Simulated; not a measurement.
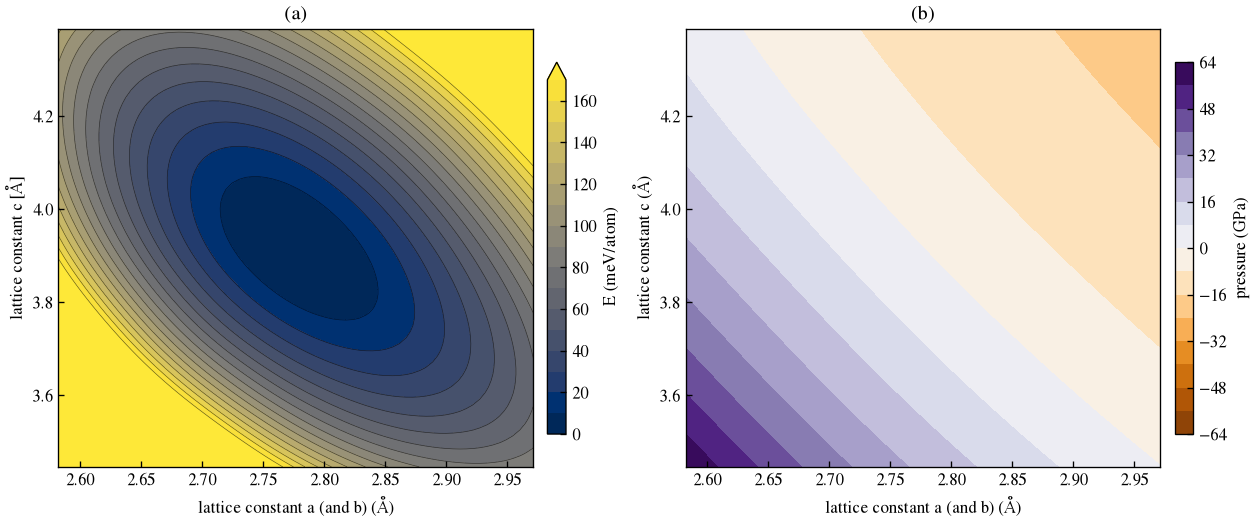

TiGa (P4/mmm, No. 123; 2 atoms in the cell). The energy is mapped over the lattice constants a and c of the conventional cell. The first coordinate is: lattice constant a (and b); the second: lattice constant c. Nothing is relaxed (symmetry fixes all fractional coordinates). The grid has 7 × 7 points. Energies are in meV/atom, from the lowest grid point. Theory: DFT PBEsol, scalar-relativistic, plane waves, PAW. Settings: cutoff 520 eV, k-mesh 16×16×12 in the order of the run's cell vectors, gaussian smearing 0.15 eV, no spin polarisation.

Panel (a) is the energy; panel (b) is the computed pressure, in GPa.

The picture shows filled contours, one colour for all values above the top of the scale. Between grid points the surface is interpolated.

**How does the pressure vary over the map, and what is it at the lowest grid point?**

It runs from −19 GPa at lattice constant a (and b) = 2.971 Å, lattice constant c = 4.386 Å to 63 GPa at lattice constant a (and b) = 2.583 Å, lattice constant c = 3.446 Å. At the lowest grid point, lattice constant a (and b) = 2.777 Å, lattice constant c = 3.916 Å, it is 0 GPa.

Cost: the run behind this (2 atoms in its input) needed 9.8 min (wall time) on one thread of Arm Neoverse V1. Command: `dft run input.yaml --threads 1 --pin off --max-ram 2048MiB --backend cpu --events-out ev --progress --plain --runs-dir out`. The host was shared, so the time is rough. The program was a development build.
